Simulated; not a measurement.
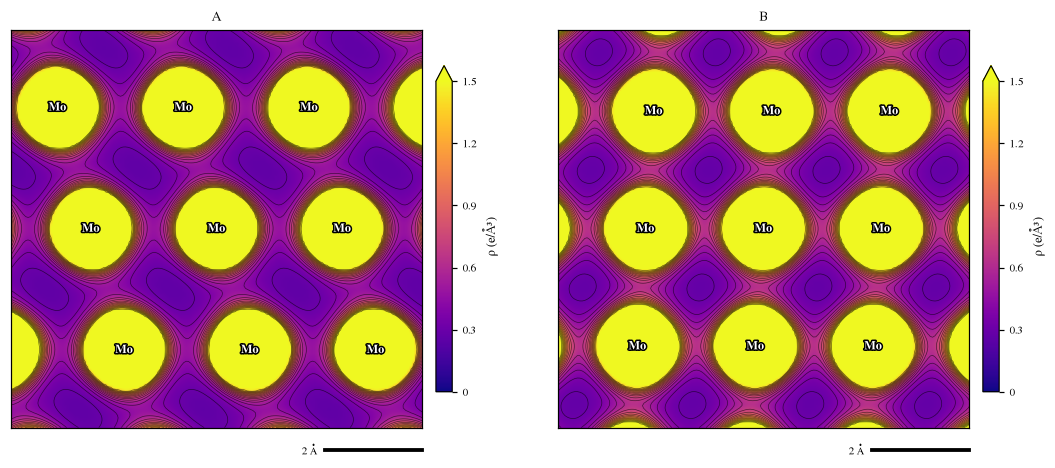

Mo. The valence charge density (pseudo) of two cells that differ in size and shape, on the (100) plane of each (indices in the axes of the calculation cell), at one length scale and on one colour scale; one has 14.1 and the other 14.9 Å³ an atom.

Theory: DFT PBE, scalar-relativistic, plane waves, PAW.

Q: Which is the denser cell? Describe the effect of the change.

A: Panel B is the smaller cell, by 6 % in volume. From the larger cell to the smaller, the shortest Mo–Mo contact goes from 2.58 to 2.42 Å, and the density at its midpoint from 0.48 to 0.64 e/Å³; the pressure goes from 22 to 64 GPa.

PAW datasets: the set soft_1.

Of two timed runs behind this (PBE single point), the shorter took 23 s of wall time and the longer 28 s, on one thread of Arm Neoverse N1. The hosts were shared with other jobs. The program was a development build.
